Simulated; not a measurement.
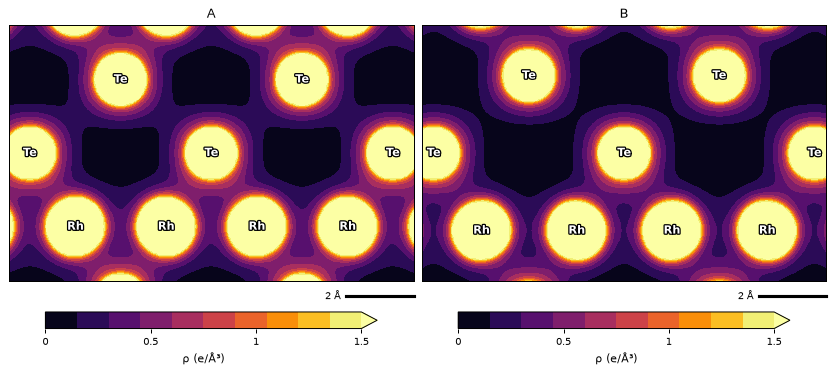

TeRh. The valence charge density (pseudo) of two cells that differ in size, on the (110) plane of each (indices in the axes of the calculation cell), at one length scale and on one colour scale; one has 16.6 and the other 19.3 Å³ an atom.

Space group P6₃/mmc; computed without spin polarisation.

Level of theory: DFT r2SCAN, scalar-relativistic, plane waves, PAW.

The density is the valence pseudo-density of a PAW calculation; it isn't the true density close to the nuclei.

The larger cell:

```
Te Rh
1.0
     3.97375    0.00000    0.00000
    -1.98688    3.44137    0.00000
     0.00000    0.00000    5.64730
Te Rh
2 2
Cartesian
  0.0000 2.2943 1.4118
  1.9869 1.1471 4.2355
  0.0000 0.0000 0.0000
  0.0000 0.0000 2.8236
```

The smaller cell: a = 3.774 Å, b = 3.774 Å, c = 5.381 Å, α = 90.00°, β = 90.00°, γ = 120.00°.

Which panel shows the smaller cell, and what does the compression change?

Panel A is the smaller cell, by 14 % in volume. From the larger cell to the smaller, the shortest Te–Rh contact goes from 2.69 to 2.56 Å, and the density at its midpoint from 0.43 to 0.53 e/Å³; the pressure goes from 5.0 to 40 GPa.

Of two timed runs behind this (inputs of 4 atoms), the shorter took 2.2 min of wall time and the longer 3.2 min, on one thread of Arm Neoverse V1. Launch command: `dft run input.yaml --threads 1 --pin off --max-ram 2560MiB --backend cpu --events-out ev --progress --plain --runs-dir out`. The hosts were shared with other jobs. The program was a development build.
